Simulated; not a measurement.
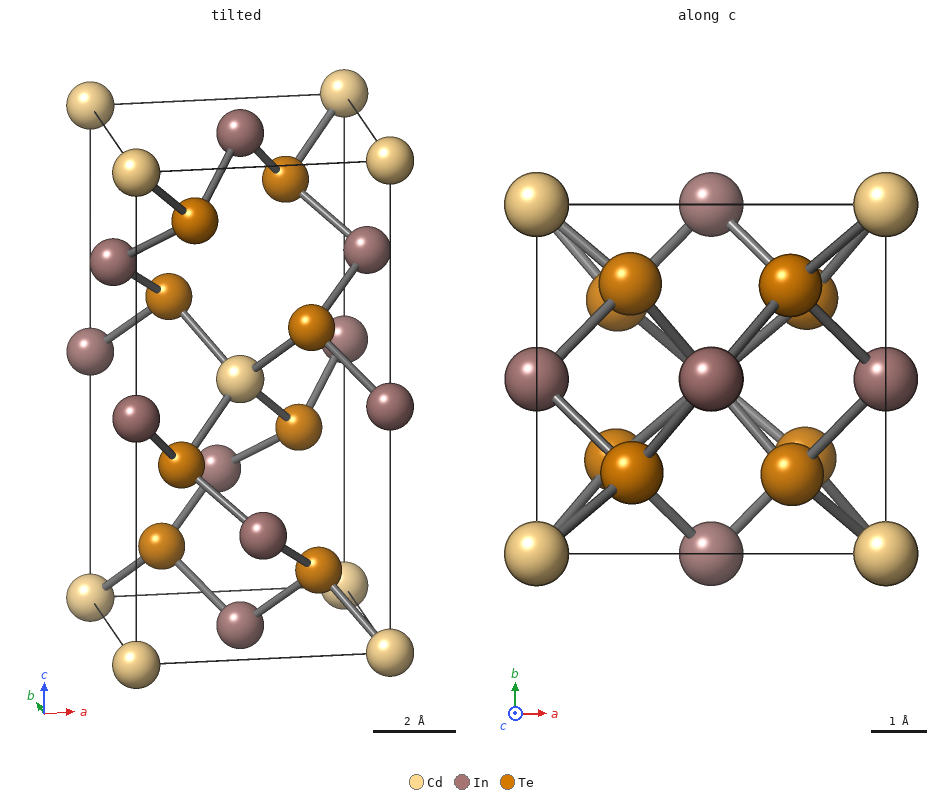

Crystal structure, ball-and-stick style, seen slightly off an axis and along the c axis. The conventional unit cell is drawn as a box.

CdIn₂Te₄, space group I-4 (No. 82), a = 6.358 Å, b = 6.358 Å, c = 12.578 Å, α = 90.00°, β = 90.00°, γ = 90.00°. Source of the structure: a structure listed in the Materials Project. Earlier steps of the study may have refined or changed the cell and positions. It was run through an electronic-structure code as a DFT input.

This one geometry was computed with an electronic-structure code (DFT, plane waves, PAW) at six levels of theory: PBE with spin-orbit coupling, PBE, r2SCAN, HSE06, PBE0 and LDA. It was relaxed beforehand with r2SCAN.

**Which level gives the highest pressure at this volume, and what does that say about its equilibrium volume?**

Highest: PBE with spin-orbit coupling (1.2 GPa) and PBE (1.1 GPa), which points to the largest equilibrium volume. Lowest, with the smallest volume: LDA (-2.3 GPa). Levels within 0.5 GPa of each other can't be told apart.

**How does the band gap change with the level of theory?**

PBE with spin-orbit coupling: a gap of 0.66 eV, direct; LDA: a gap of 0.74 eV, direct; PBE: a gap of 0.94 eV, direct; r2SCAN: a gap of 1.35 eV, direct; HSE06: a gap of 1.66 eV, direct; PBE0: a gap of 2.25 eV, direct.

**Collect the results in a table.**

| level | cutoff (eV) | k-mesh of the run's cell | gap (eV) | pressure (GPa) |
| --- | --- | --- | --- | --- |
| PBE with spin-orbit coupling | 420 | 6×6×6 | 0.66 | 1.2 |
| PBE | 420 | 6×6×6 | 0.94 | 1.1 |
| r2SCAN | 500 | 6×6×6 | 1.35 | 0.0 |
| HSE06 | 420 | 4×4×4 | 1.66 | -0.1 |
| PBE0 | 420 | 4×4×4 | 2.25 | -0.3 |
| LDA | 420 | 6×6×6 | 0.74 | -2.3 |

Gaps are taken on the k-mesh, the band path or extra points of each run.

Timing: 6 timed runs behind this (inputs of 7 atoms) took 33 s to 4.5 min of wall time each (median 69 s), on 2 threads of AMD EPYC 7R13 (Zen 3), plus one NVIDIA H100 GPU for 3 of the runs. Among them: LDA single point, 33 s on 2 threads; PBE band structure, 63 s on 2 threads; r2SCAN single point, 75 s on 2 threads; PBE0 single point, 3.7 min on one NVIDIA H100 GPU, with 2 threads; HSE06 single point, 4.5 min on one NVIDIA H100 GPU, with 2 threads. Each time covers all that its run computed. The hosts were shared, and the program was a development build.
